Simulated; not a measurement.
System: GeSe2, space group I-42d, 6 atoms in the primitive cell. The cell is scaled at fixed shape and fractional positions. At 28.11 Å³/atom, a = 5.937 Å, c = 9.571 Å (tetragonal axes). Level of theory: PBE, all-electron LAPW, no spin polarisation, no spin-orbit coupling, 6×6×6 k mesh.

At 2.1 GPa the lowest conduction levels at the points plotted lie 1.67 eV (Z), 1.82 eV (Γ), 1.96 eV (X) and 2.30 eV (N) above the valence top at Γ.

Q: How does each level move from −0.9 GPa to 6.2 GPa?

A: Z rises by 0.27 eV, Γ rises by 0.52 eV, X rises by 0.38 eV and N rises by 0.40 eV. Straight lines through the points have slopes of +38 at Z, +74 at Γ, +54 at X and +56 at N (meV per GPa).

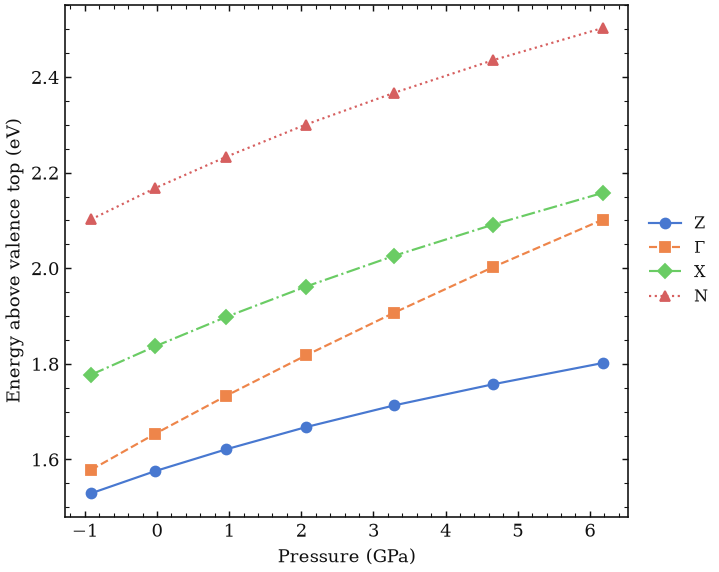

Lowest conduction level at each named k point, counted from the valence-band top at Γ. In reduced coordinates of the cell that was run, Z is (0.5, 0.5, −0.5), X is (0.5, −0.5, 0) and N is (0.5, 0, 0).

| pressure | Z (eV) | Γ (eV) | X (eV) | N (eV) | volume (Å³/atom) |
| --- | --- | --- | --- | --- | --- |
| −0.9 GPa | 1.53 | 1.58 | 1.78 | 2.10 | 29.80 |
| 0.0 GPa | 1.58 | 1.65 | 1.84 | 2.17 | 29.24 |
| 1.0 GPa | 1.62 | 1.73 | 1.90 | 2.23 | 28.67 |
| 2.1 GPa | 1.67 | 1.82 | 1.96 | 2.30 | 28.11 |
| 3.3 GPa | 1.71 | 1.91 | 2.03 | 2.37 | 27.55 |
| 4.7 GPa | 1.76 | 2.00 | 2.09 | 2.44 | 26.99 |
| 6.2 GPa | 1.80 | 2.10 | 2.16 | 2.50 | 26.42 |

Spin-orbit coupling is left out, which matters for Se and Ge. LDA, GGA and most meta-GGA functionals understate gaps. The cell comes from a database of computed structures, and whether it is the stable form of this composition wasn't checked.

Time and hardware: 7 timed runs behind this (PBE single point; inputs of 6 atoms) needed 89 to 99 s of wall time each (median 96 s), on 4 threads of Arm Neoverse V1. Launch command: `dft run input.yaml --threads 4 --pin off --max-ram 12288MiB --backend cpu --events-out ev --progress --plain --runs-dir out`. The hosts were shared with other jobs. The program was a development build.
